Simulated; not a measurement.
Geometry relaxation of In23NiP24 (part 3 of 3)

In23NiP24 (defect cell, 48 atoms in the cell); DFT PBE, scalar-relativistic, plane waves, PAW, spin-polarised; cutoff 420 eV, 2×2×2 k-mesh, Gaussian smearing of 0.01 eV, collinear spins. The structure derives from a Materials Project entry. It belongs to a series of runs on one base structure; here: Ni on a In site (b), charge +0, atoms relaxed at the host's cell, started again with a moment of 1 μB.

**Output, continued**
```
--- Relaxed structure (2 steps of the walk, 2 accepted, 0 SCFs on fresh bases) ---
  F+E_penalty+E_count = -152736.15800748 eV   max|allowed force component| = 5.871e-3 eV/Å
  atoms:
    - { symbol: Ni, position: [0.33363465036666673, 0.5003013170333334, 0.6669679837] }
    - { symbol: In, position: [0.6671313769, 0.8337980435666668, 0.0004647102333334985] }
    - { symbol: In, position: [0.4958773815, 0.6630471663, 0.33760351453333337] }
    - { symbol: In, position: [0.4963804996333334, 0.17093684786666663, 0.8292107148333333] }
    - { symbol: In, position: [0.3335329418, -0.0006431041666666582, 0.1673281288333333] }
    - { symbol: In, position: [0.6615688101999999, 0.33628200313333334, 0.5039952745666667] }
    - { symbol: In, position: [0.004270181200000167, 0.6625440481666667, 0.8297138329666667] }
    - { symbol: In, position: [0.8339947954999999, 0.5001996084666666, 0.1660235625000001] }
    - { symbol: In, position: [0.17066194123333334, 0.8282354768666667, 0.5029486698000001] }
    - { symbol: In, position: [0.8326902291666666, 0.0006614621666666265, 0.6668662751333332] }
    - { symbol: In, position: [0.16961533646666668, 0.3373286079000001, -0.005097856466666606] }
    - { symbol: In, position: [-0.000777333666666602, 0.16588933300000003, 0.3325559996666667] }
    - { symbol: In, position: [0.1702539853, 0.5011618329333334, 0.33937669569999995] }
    - { symbol: In, position: [0.49751336803333335, 0.8275463183333331, 0.6678254947] }
    - { symbol: In, position: [0.3344921613666668, 0.6641800347, -0.005787014999999951] }
    - { symbol: In, position: [0.33449516626666664, 0.1727100290333333, 0.5035873186333333] }
    - { symbol: In, position: [0.16641332426666672, -0.0006015923666666811, 0.8335959436666666] }
    - { symbol: In, position: [0.5002626103333332, 0.33307999093333335, 0.16606507429999992] }
    - { symbol: In, position: [0.8327317409666666, 0.666929277, 0.4997466575999999] }
    - { symbol: In, position: [0.6608796516666666, 0.5011588280333334, 0.8308467013666666] }
    - { symbol: In, position: [0.0007613688666667784, 0.8322027548333333, 0.16684907656666675] }
    - { symbol: In, position: [0.6655360881666665, 0.00018240989999995794, 0.3340947022] }
    - { symbol: In, position: [0.006043362366666694, 0.33692065196666665, 0.6678284996000001] }
    - { symbol: In, position: [0.8335157432333333, 0.16742803553333338, -0.001130578499999979] }
    - { symbol: P, position: [0.4452390219000001, 0.6119056885666666, 0.7785723552333333] }
    - { symbol: P, position: [0.7921314107333332, 0.9587980773999999, 0.12546474406666652] }
    - { symbol: P, position: [0.6237494691666666, 0.7908297293333333, 0.4578836748666667] }
    - { symbol: P, position: [0.6241630626666667, 0.2912170081999999, 0.9570828025] }
    - { symbol: P, position: [0.4573260707, 0.1257608804333334, 0.2935230502666667] }
    - { symbol: P, position: [0.7937287029999999, 0.4583668554, 0.6261028512333332] }
    - { symbol: P, position: [0.12455034153333333, 0.7904161358333335, 0.957496396] }
    - { symbol: P, position: [0.9601897169333333, 0.6239927373666667, 0.2924275470999999] }
    - { symbol: P, position: [0.29276951790000005, 0.9603953696666667, 0.6250335220666667] }
    - { symbol: P, position: [0.9590942137666666, 0.1268563836, 0.7906594040333332] }
    - { symbol: P, position: [0.29170018873333337, 0.4594361845666667, 0.12706203633333335] }
    - { symbol: P, position: [0.12395743666666667, 0.29062410333333333, 0.45729076999999996] }
    - { symbol: P, position: [0.2961546658666667, 0.6119265871333334, 0.4810605920999999] }
    - { symbol: P, position: [0.6219522448666666, 0.9584278690333333, 0.7907113435999998] }
    - { symbol: P, position: [0.45737801026666675, 0.7886189115333333, 0.12509453570000018] }
    - { symbol: P, position: [0.44525992046666674, 0.3143939254333334, 0.6294879992] }
    - { symbol: P, position: [0.2910511509, 0.12510333596666673, 0.9587580209999998] }
    - { symbol: P, position: [0.6254246876666667, 0.45771781756666663, 0.2917700026333333] }
    - { symbol: P, position: [0.9584366692999999, 0.7920913543333334, 0.6243844842333335] }
    - { symbol: P, position: [0.7917612023666667, 0.6240446769333333, 0.9552855782] }
    - { symbol: P, position: [0.12576959120000003, 0.9552966819, 0.29371738163333333] }
    - { symbol: P, position: [0.7886300152333332, 0.12705071496666664, 0.45910292453333323] }
    - { symbol: P, position: [0.1477272587666667, 0.4628213325333334, 0.7785932538] }
    - { symbol: P, position: [0.9603840482999999, 0.2924362578666666, 0.12196334856666663] }
--- Löwdin populations: 48 sites ---
  site symbol       q [e]    m [muB]
     0     Ni     17.3069     1.0511
     1     In     12.6903     0.0029
     2     In     12.7011     0.0104
     3     In     12.7011     0.0104
     4     In     12.6890     0.0038
     5     In     12.6998     0.0116
     6     In     12.7011     0.0104
     7     In     12.6890     0.0038
     8     In     12.6998     0.0116
     9     In     12.6890     0.0038
    10     In     12.6998     0.0116
    11     In     12.6838     0.0087
    12     In     12.6998     0.0134
    13     In     12.7016     0.0126
    14     In     12.7016     0.0126
    15     In     12.6998     0.0134
    16     In     12.6917    -0.0015
    17     In     12.6917    -0.0015
    18     In     12.6917    -0.0015
    19     In     12.7016     0.0126
    20     In     12.6902     0.0008
    21     In     12.6902     0.0008
    22     In     12.6998     0.0134
    23     In     12.6902     0.0008
    24      P      5.3074     0.2573
    25      P      5.2665     0.0200
    26      P      5.2655     0.0220
    27      P      5.2655     0.0220
    28      P      5.2649     0.0266
    29      P      5.2651     0.0311
    30      P      5.2655     0.0220
    31      P      5.2649     0.0266
    32      P      5.2651     0.0311
    33      P      5.2649     0.0266
    34      P      5.2651     0.0311
    35      P      5.2605     0.0261
    36      P      5.3105     0.2575
    37      P      5.2609     0.0669
    38      P      5.2609     0.0669
    39      P      5.3105     0.2575
    40      P      5.2661     0.0229
    41      P      5.2661     0.0229
    42      P      5.2661     0.0229
    43      P      5.2609     0.0669
    44      P      5.2627     0.0441
    45      P      5.2627     0.0441
    46      P      5.3105     0.2575
    47      P      5.2627     0.0441
  spilling = 0.002695 (of n_electrons = 437.000000)
```

**File populations.tsv**
```
# site	symbol	l	j	q_up	q_dn
# orbitals = lowdin
# n_electrons = 437.000000
# spilling = 0.002695
0	Ni	0_3S	-	0.996470	0.996568
0	Ni	0_4S	-	0.319796	0.316459
0	Ni	1_3P	-	2.998561	2.996910
0	Ni	2_3D	-	4.864161	3.817956
1	In	0_5S	-	0.532622	0.532783
1	In	1_5P	-	0.822466	0.819906
1	In	2_4D	-	4.991535	4.991035
2	In	0_5S	-	0.537238	0.536762
2	In	1_5P	-	0.826729	0.817655
2	In	2_4D	-	4.991769	4.990913
3	In	0_5S	-	0.537238	0.536762
3	In	1_5P	-	0.826729	0.817655
3	In	2_4D	-	4.991769	4.990913
4	In	0_5S	-	0.531274	0.531539
4	In	1_5P	-	0.823733	0.820123
4	In	2_4D	-	4.991372	4.990956
5	In	0_5S	-	0.537624	0.536770
5	In	1_5P	-	0.826327	0.816390
5	In	2_4D	-	4.991761	4.990910
6	In	0_5S	-	0.537238	0.536762
6	In	1_5P	-	0.826729	0.817655
6	In	2_4D	-	4.991769	4.990913
7	In	0_5S	-	0.531274	0.531539
7	In	1_5P	-	0.823733	0.820123
7	In	2_4D	-	4.991372	4.990956
8	In	0_5S	-	0.537624	0.536770
8	In	1_5P	-	0.826327	0.816390
8	In	2_4D	-	4.991761	4.990910
9	In	0_5S	-	0.531274	0.531539
9	In	1_5P	-	0.823733	0.820123
9	In	2_4D	-	4.991372	4.990956
10	In	0_5S	-	0.537624	0.536770
10	In	1_5P	-	0.826327	0.816390
10	In	2_4D	-	4.991761	4.990910
11	In	0_5S	-	0.533408	0.532159
11	In	1_5P	-	0.821360	0.814374
11	In	2_4D	-	4.991501	4.991013
12	In	0_5S	-	0.537266	0.535755
12	In	1_5P	-	0.827692	0.816632
12	In	2_4D	-	4.991627	4.990833
13	In	0_5S	-	0.536336	0.536487
13	In	1_5P	-	0.829045	0.817070
13	In	2_4D	-	4.991709	4.990921
14	In	0_5S	-	0.536336	0.536487
14	In	1_5P	-	0.829045	0.817070
14	In	2_4D	-	4.991709	4.990921
15	In	0_5S	-	0.537266	0.535755
15	In	1_5P	-	0.827692	0.816632
15	In	2_4D	-	4.991627	4.990833
16	In	0_5S	-	0.527712	0.528290
16	In	1_5P	-	0.826263	0.827427
16	In	2_4D	-	4.991129	4.990849
17	In	0_5S	-	0.527712	0.528290
17	In	1_5P	-	0.826263	0.827427
17	In	2_4D	-	4.991129	4.990849
18	In	0_5S	-	0.527712	0.528290
18	In	1_5P	-	0.826263	0.827427
18	In	2_4D	-	4.991129	4.990849
19	In	0_5S	-	0.536336	0.536487
19	In	1_5P	-	0.829045	0.817070
19	In	2_4D	-	4.991709	4.990921
20	In	0_5S	-	0.528118	0.528675
20	In	1_5P	-	0.826267	0.825186
20	In	2_4D	-	4.991130	4.990854
21	In	0_5S	-	0.528118	0.528675
21	In	1_5P	-	0.826267	0.825186
21	In	2_4D	-	4.991130	4.990854
22	In	0_5S	-	0.537266	0.535755
22	In	1_5P	-	0.827692	0.816632
22	In	2_4D	-	4.991627	4.990833
23	In	0_5S	-	0.528118	0.528675
23	In	1_5P	-	0.826267	0.825186
23	In	2_4D	-	4.991130	4.990854
24	P	0_3S	-	0.775068	0.748373
24	P	1_3P	-	2.007293	1.776674
25	P	0_3S	-	0.720417	0.719926
25	P	1_3P	-	1.922854	1.903311
26	P	0_3S	-	0.720137	0.719630
26	P	1_3P	-	1.923629	1.902091
27	P	0_3S	-	0.720137	0.719630
27	P	1_3P	-	1.923629	1.902091
28	P	0_3S	-	0.721281	0.720318
28	P	1_3P	-	1.924513	1.898828
29	P	0_3S	-	0.722280	0.721382
29	P	1_3P	-	1.925830	1.895625
30	P	0_3S	-	0.720137	0.719630
30	P	1_3P	-	1.923629	1.902091
31	P	0_3S	-	0.721281	0.720318
31	P	1_3P	-	1.924513	1.898828
32	P	0_3S	-	0.722280	0.721382
32	P	1_3P	-	1.925830	1.895625
33	P	0_3S	-	0.721281	0.720318
33	P	1_3P	-	1.924513	1.898828
34	P	0_3S	-	0.722280	0.721382
34	P	1_3P	-	1.925830	1.895625
35	P	0_3S	-	0.718930	0.718833
35	P	1_3P	-	1.924379	1.898390
36	P	0_3S	-	0.774843	0.750052
36	P	1_3P	-	2.009156	1.776473
37	P	0_3S	-	0.728962	0.725118
37	P	1_3P	-	1.934909	1.871874
38	P	0_3S	-	0.728962	0.725118
38	P	1_3P	-	1.934909	1.871874
39	P	0_3S	-	0.774843	0.750052
39	P	1_3P	-	2.009156	1.776473
40	P	0_3S	-	0.720338	0.719932
40	P	1_3P	-	1.924190	1.901654
41	P	0_3S	-	0.720338	0.719932
41	P	1_3P	-	1.924190	1.901654
42	P	0_3S	-	0.720338	0.719932
42	P	1_3P	-	1.924190	1.901654
43	P	0_3S	-	0.728962	0.725118
43	P	1_3P	-	1.934909	1.871874
44	P	0_3S	-	0.724215	0.722039
44	P	1_3P	-	1.929181	1.887286
45	P	0_3S	-	0.724215	0.722039
45	P	1_3P	-	1.929181	1.887286
46	P	0_3S	-	0.774843	0.750052
46	P	1_3P	-	2.009156	1.776473
47	P	0_3S	-	0.724215	0.722039
47	P	1_3P	-	1.929181	1.887286
```

**Trajectory as extended XYZ (Å, eV, eV/Å), 2 frames, from step=1 to step=2**
```
48
Lattice="4.2063 7.2855 6.9051 -8.4126 0.0000 6.9051 4.2063 -7.2855 6.9051" Properties=species:S:1:pos:R:3:forces:R:3 step=1 energy=-152736.15800
Ni    0.0000   -2.4285   10.3638    0.0000   0.0000  -0.0017
In   -4.2063    4.8570   10.3672    0.0000   0.0000  -0.0004
In   -2.0721    1.1531   10.3336    0.0005   0.0017  -0.0006
In    4.1378   -2.4248   10.3336    0.0012  -0.0012  -0.0006
In    2.1122    1.2109    3.4540   -0.0009   0.0005   0.0001
In    2.0737    1.1480   10.3703   -0.0015   0.0024  -0.0001
In   -2.0657   -6.0138   10.3336   -0.0017  -0.0004  -0.0006
In   -0.0016    4.8665   10.3591    0.0000  -0.0011   0.0001
In   -4.1342   -2.4209   10.3703   -0.0014  -0.0025  -0.0001
In    6.3020    1.2081   10.3591    0.0009   0.0005   0.0001
In   -2.1458    1.2729    3.4653    0.0028   0.0000  -0.0001
In    0.0000   -2.4285    3.4364    0.0000   0.0000  -0.0030
In   -2.0724   -1.2321    6.9796   -0.0001  -0.0005   0.0000
In   -2.0600   -1.2408   13.7610   -0.0014   0.0000  -0.0004
In   -4.2048    2.4791    6.8559    0.0007  -0.0012  -0.0004
In    2.0723   -1.2319    6.9796   -0.0003   0.0004   0.0000
In    4.2114   -4.8607    6.9010   -0.0002  -0.0001   0.0004
In    0.0007    2.4348    6.9010    0.0002  -0.0001   0.0004
In   -0.0058    2.4260   13.8060    0.0000   0.0003   0.0004
In    2.0586   -1.2383   13.7610    0.0007   0.0012  -0.0004
In   -6.2959   -1.2100    6.9038    0.0026   0.0003   0.0014
In    4.2032    2.4147    6.9038   -0.0010  -0.0024   0.0014
In    0.0001   -4.8214    6.9796    0.0005   0.0001   0.0000
In    2.0927    6.0808    6.9038   -0.0016   0.0021   0.0014
P     0.0000   -2.4285   12.6757    0.0000   0.0000  -0.0035
P    -4.2063    4.8570   12.9566    0.0000   0.0000   0.0007
P    -2.1032    1.2084   12.9294    0.0001  -0.0002  -0.0028
P     4.2013   -2.4255   12.9294   -0.0002   0.0000  -0.0028
P     2.1003    1.1934    6.0530    0.0009   0.0006  -0.0007
P     2.1162    1.2212   12.9691    0.0005  -0.0016  -0.0010
P    -2.0980   -6.0684   12.9294    0.0001   0.0002  -0.0028
P     0.0195    4.8650   12.9581   -0.0010   0.0005  -0.0007
P    -4.2188   -2.4207   12.9691    0.0012   0.0012  -0.0010
P     6.2928    1.2271   12.9581    0.0001  -0.0011  -0.0007
P    -2.1036    1.1995    6.0640   -0.0017   0.0004  -0.0010
P     0.0000   -2.4285    6.0203    0.0000   0.0000   0.0049
P    -1.8787   -1.3471    9.5921    0.0049  -0.0029   0.0019
P    -2.1208   -1.2295   16.3725   -0.0001   0.0003   0.0028
P    -4.1843    2.4208    9.4675   -0.0002  -0.0002   0.0028
P     1.8758   -1.3422    9.5921   -0.0050  -0.0028   0.0019
P     4.2046   -4.8646    9.4938   -0.0020  -0.0006   0.0001
P     0.0074    2.4308    9.4938    0.0015  -0.0015   0.0001
P    -0.0057    2.4337   16.3989    0.0005   0.0020   0.0001
P     2.0988   -1.1914   16.3725    0.0003  -0.0001   0.0028
P    -6.2720   -1.2236    9.4930   -0.0010  -0.0007  -0.0001
P     4.1795    2.4008    9.4930   -0.0001   0.0012  -0.0001
P     0.0029   -4.5962    9.5921    0.0001   0.0057   0.0019
P     2.0925    6.1083    9.4930    0.0011  -0.0005  -0.0001
48
Lattice="4.2063 7.2855 6.9051 -8.4126 0.0000 6.9051 4.2063 -7.2855 6.9051" Properties=species:S:1:pos:R:3:forces:R:3 step=2 energy=-152736.15801
Ni    0.0000   -2.4285   10.3638    0.0000   0.0000  -0.0016
In   -4.2063    4.8570   10.3672    0.0000   0.0000  -0.0004
In   -2.0721    1.1531   10.3336    0.0005   0.0017  -0.0006
In    4.1378   -2.4248   10.3336    0.0012  -0.0013  -0.0006
In    2.1122    1.2109    3.4540   -0.0009   0.0005   0.0001
In    2.0737    1.1480   10.3703   -0.0015   0.0025  -0.0001
In   -2.0657   -6.0138   10.3336   -0.0017  -0.0004  -0.0006
In   -0.0016    4.8665   10.3591    0.0000  -0.0011   0.0001
In   -4.1342   -2.4209   10.3703   -0.0014  -0.0025  -0.0001
In    6.3020    1.2081   10.3591    0.0009   0.0005   0.0001
In   -2.1458    1.2729    3.4653    0.0029   0.0000  -0.0001
In    0.0000   -2.4285    3.4364    0.0000   0.0000  -0.0030
In   -2.0724   -1.2321    6.9796   -0.0001  -0.0005  -0.0001
In   -2.0600   -1.2408   13.7610   -0.0014   0.0001  -0.0004
In   -4.2048    2.4791    6.8559    0.0007  -0.0013  -0.0004
In    2.0723   -1.2319    6.9796   -0.0004   0.0004  -0.0001
In    4.2114   -4.8607    6.9010   -0.0002  -0.0001   0.0004
In    0.0007    2.4348    6.9010    0.0002  -0.0001   0.0004
In   -0.0058    2.4260   13.8060    0.0000   0.0003   0.0004
In    2.0586   -1.2383   13.7610    0.0008   0.0012  -0.0004
In   -6.2959   -1.2100    6.9038    0.0026   0.0003   0.0014
In    4.2032    2.4147    6.9038   -0.0010  -0.0024   0.0014
In    0.0001   -4.8214    6.9796    0.0005   0.0001  -0.0001
In    2.0927    6.0808    6.9038   -0.0015   0.0021   0.0014
P     0.0000   -2.4285   12.6757    0.0000   0.0000  -0.0037
P    -4.2063    4.8570   12.9566    0.0000   0.0000   0.0007
P    -2.1032    1.2084   12.9294    0.0001  -0.0002  -0.0028
P     4.2013   -2.4255   12.9294   -0.0002   0.0000  -0.0028
P     2.1003    1.1934    6.0530    0.0009   0.0006  -0.0007
P     2.1162    1.2212   12.9691    0.0005  -0.0016  -0.0009
P    -2.0980   -6.0684   12.9294    0.0002   0.0002  -0.0028
P     0.0195    4.8650   12.9581   -0.0010   0.0005  -0.0007
P    -4.2188   -2.4207   12.9691    0.0012   0.0012  -0.0009
P     6.2928    1.2271   12.9581    0.0001  -0.0011  -0.0007
P    -2.1036    1.1995    6.0640   -0.0017   0.0004  -0.0009
P     0.0000   -2.4285    6.0203    0.0000   0.0000   0.0050
P    -1.8787   -1.3471    9.5921    0.0050  -0.0030   0.0019
P    -2.1208   -1.2295   16.3725   -0.0001   0.0003   0.0028
P    -4.1843    2.4208    9.4675   -0.0002  -0.0002   0.0028
P     1.8758   -1.3422    9.5921   -0.0051  -0.0029   0.0019
P     4.2046   -4.8646    9.4938   -0.0020  -0.0005   0.0001
P     0.0074    2.4308    9.4938    0.0015  -0.0015   0.0001
P    -0.0057    2.4337   16.3989    0.0005   0.0020   0.0001
P     2.0988   -1.1914   16.3725    0.0003  -0.0001   0.0028
P    -6.2720   -1.2236    9.4930   -0.0010  -0.0007  -0.0001
P     4.1795    2.4008    9.4930   -0.0001   0.0012  -0.0001
P     0.0029   -4.5962    9.5921    0.0001   0.0059   0.0019
P     2.0925    6.1083    9.4930    0.0011  -0.0005  -0.0001
```

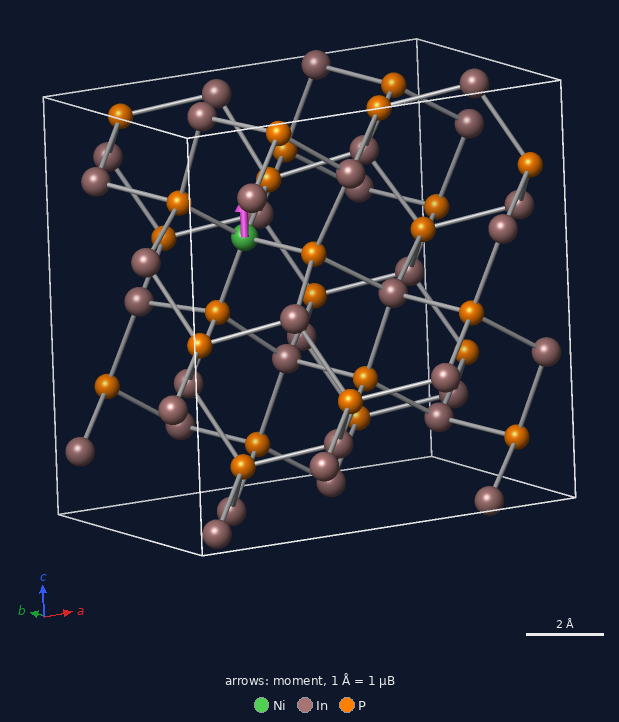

*Magnetic moments of the sites as pink arrows (ball-and-stick view of the cell of the calculation, seen slightly off an axis); small moments hardly show. The run is collinear, so the axis drawn is arbitrary.*

Site moments: Ni1 (1.09 μB); P25, P37, P40, P47 (0.11 μB). They are counted near the atoms and needn't add up to the moment of the cell. Atoms are counted from 1 in the order of the input.

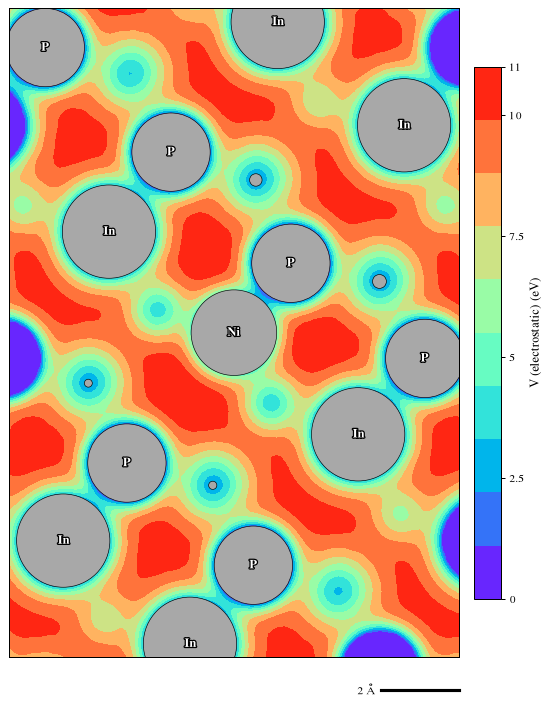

*Electrostatic potential (local pseudopotential plus Hartree) felt by an electron on the (101̄) plane of the calculation cell. Grey discs, where drawn, cover atomic cores.*

Atoms in the plane: Ni, In and P. Outside the cores the potential energy rises away from the atoms and is highest about 2.1 Å from the nearest atoms; outside the discs it spans about 10 eV, and its zero is arbitrary. The fields are those of the smooth PAW valence density.

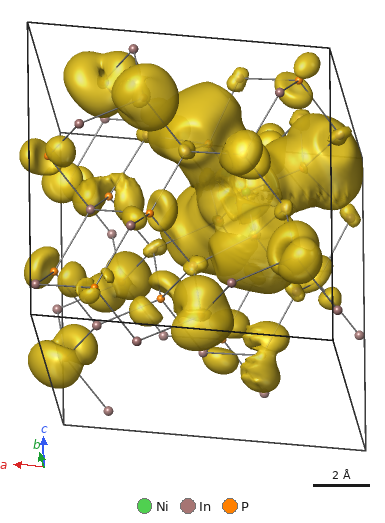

*Isosurfaces of the spin density (up minus down) at +0.003 (yellow) and −0.003 e/Å³ (cyan), seen at an oblique angle. Sticks mark near contacts. The outline is the calculation cell.*

The largest spin moments sit on Ni: +1.1 μB in one cell of 48 atoms: a single local moment. The cell of the calculation (48 atoms) carries 3.0 μB net.

**Key numbers**

| quantity | value |
| --- | --- |
| outcome | converged |
| electrons treated | 437 |
| free energy | −152736.1580 eV |
| Fermi energy | 6.378 eV |
| gap on the k-point mesh | 0.07 eV |
| net moment of the cell | 3.00 μB |
| integrated absolute moment | 3.04 μB |
| final volume | 1269.62 Å³ |
| largest force (length of the vector) at the end | 0.006 eV/Å |
| wall time | 3.1 min (CPU time 12 min) |
| peak memory | 3.8 GiB |

Hardware used: 4 threads of Arm Neoverse V2. The machine was shared with other jobs. The program was a development build.
